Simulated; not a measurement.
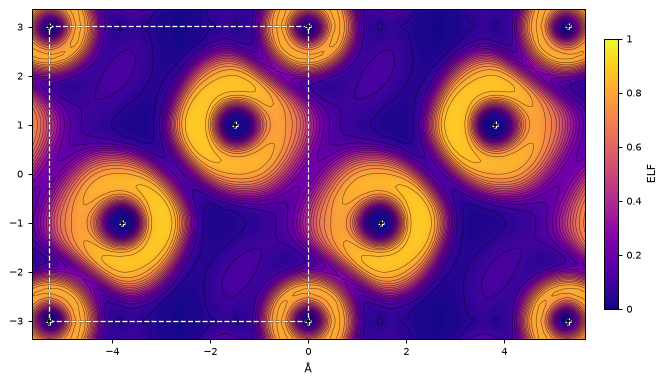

The ELF on a plane through atoms (crosses mark nuclei in the plane).

Computed with DFT PBEsol, scalar-relativistic, plane waves, PAW.

Candidates:
A. Ge, a = 4.00 Å, b = 4.00 Å, c = 6.59 Å, α = 90.00°, β = 90.00°, γ = 120.00°. Space group P6₃/mmc; a cell that goes back to a database of computed crystals (as listed there, or changed since), not necessarily the ambient phase.
B. Sn, a = 4.61 Å, b = 4.61 Å, c = 7.58 Å, α = 90.00°, β = 90.00°, γ = 120.00°. Space group P6₃/mmc.
C. ZrS₂, a = 3.48 Å, b = 3.48 Å, c = 5.29 Å, α = 90.00°, β = 90.00°, γ = 120.00°. Space group P-3m1; a cell that goes back to a database of computed crystals (as listed there, or changed since), not necessarily the ambient phase; computed pressure about 10 GPa in this cell.

**Which candidate gave the map?**

Candidate C: ZrS₂ on the (110) plane of the conventional cell, which holds Zr and S. Zr–S (2.50 Å): the ELF peaks at about 0.85 in the valence shell of S, 0.8 Å from its nucleus, and is about 0.35 at the midpoint.

Run times: 3 timed runs behind this (inputs of 3 to 4 atoms) took 23 to 43 s of wall time each, on 1 to 2 threads of various Intel Xeon processors. The hosts were shared with other jobs. The program was a development build.
